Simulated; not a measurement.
VSi$_{27}$Ge$_{4}$ (cell charge −1, with a compensating background) (cell with a defect)

```yaml
crystal:
  lattice:
    - [-5.50071, 5.50071, 5.50071]
    - [5.50071, -5.50071, 5.50071]
    - [5.50071, 5.50071, -5.50071]
  atoms:
    - { symbol: V, position: [0.25552, 0.25552, 0.25552] }
    - { symbol: Si, position: [0.75302, 0.75302, 0.25334] }
    - { symbol: Si, position: [0.75302, 0.25334, 0.75302] }
    - { symbol: Si, position: [0.25334, 0.75302, 0.75302] }
    - { symbol: Si, position: [0.50588, 0.24886, 0.24886] }
    - { symbol: Si, position: [0.99882, 0.75073, 0.24972] }
    - { symbol: Si, position: [0.99882, 0.24972, 0.75073] }
    - { symbol: Si, position: [0.49874, 0.74904, 0.74904] }
    - { symbol: Si, position: [0.74904, 0.74904, 0.49874] }
    - { symbol: Si, position: [0.24886, 0.24886, 0.50588] }
    - { symbol: Si, position: [0.24972, 0.75073, 0.99882] }
    - { symbol: Si, position: [0.75073, 0.24972, 0.99882] }
    - { symbol: Si, position: [0.74904, 0.49874, 0.74904] }
    - { symbol: Si, position: [0.24972, 0.99882, 0.75073] }
    - { symbol: Si, position: [0.24886, 0.50588, 0.24886] }
    - { symbol: Si, position: [0.75073, 0.99882, 0.24972] }
    - { symbol: Si, position: [0.49955, 0.74863, 0.49955] }
    - { symbol: Si, position: [0.99925, 0.24657, 0.50198] }
    - { symbol: Si, position: [0.99795, 0.74548, 0.99795] }
    - { symbol: Si, position: [0.50198, 0.24657, 0.99925] }
    - { symbol: Si, position: [0.49955, 0.49955, 0.74863] }
    - { symbol: Si, position: [0.99795, 0.99795, 0.74548] }
    - { symbol: Si, position: [0.99925, 0.50198, 0.24657] }
    - { symbol: Si, position: [0.50198, 0.99925, 0.24657] }
    - { symbol: Si, position: [0.74863, 0.49955, 0.49955] }
    - { symbol: Si, position: [0.24657, 0.99925, 0.50198] }
    - { symbol: Si, position: [0.24657, 0.50198, 0.99925] }
    - { symbol: Si, position: [0.74548, 0.99795, 0.99795] }
    - { symbol: Ge, position: [0.00174, 0.50065, 0.50065] }
    - { symbol: Ge, position: [0.50065, 0.00174, 0.50065] }
    - { symbol: Ge, position: [0.50065, 0.50065, 0.00174] }
    - { symbol: Ge, position: [0.99839, 0.99839, 0.99839] }
```

Spin-polarised.

Computed with an electronic-structure code, DFT PBE, scalar-relativistic, plane waves, PAW.

What will maps of the valence pseudo-density, electron localisation function and spin density show?

Answer. Si–Si (2.36 Å): the density is about 0.56 e/Å³ at the midpoint; the ELF peaks at about 0.95 between the atoms (a covalent bond).
Si–Ge (2.40 Å): the density is about 0.54 e/Å³ at the midpoint; the ELF peaks at about 0.90 between the atoms; a covalent bond.
V–Si (2.43 Å): ρ at the midpoint is about 0.5 e/Å³; the ELF peaks at about 0.95 between the atoms.
V–Ge (2.45 Å): ρ at the midpoint is about 0.49 e/Å³; the ELF peaks at about 0.75 between the atoms.
The largest spin moments sit on V: +1.6 μB in one cell of 32 atoms: a single local moment. The cell of the calculation (32 atoms) carries 2.0 μB of net spin moment.

Does the calculation give a band gap?

Answer. It is gapped, with a Kohn–Sham gap of 0.50 eV at the computed k-points (the band edges may lie off the mesh, which would make the gap smaller).

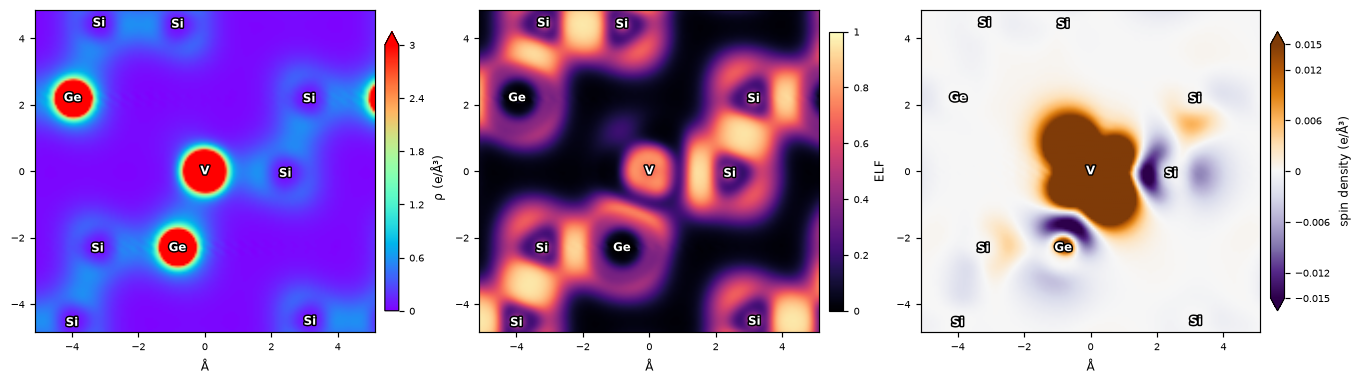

Computed valence pseudo-density, electron localisation function and spin density on the (101̄) plane of the calculation cell, in this order. 

Time and hardware: the PBE relaxation behind this (32 atoms in its input) needed 2 min on 4 threads of Arm Neoverse V1, with a peak memory of 2.2 GiB. The command was `dft run input.yaml --threads 4 --pin off --max-ram 10240MiB --backend cpu --events-out ev --progress --plain --runs-dir out`. The host was shared, and the program was a development build.
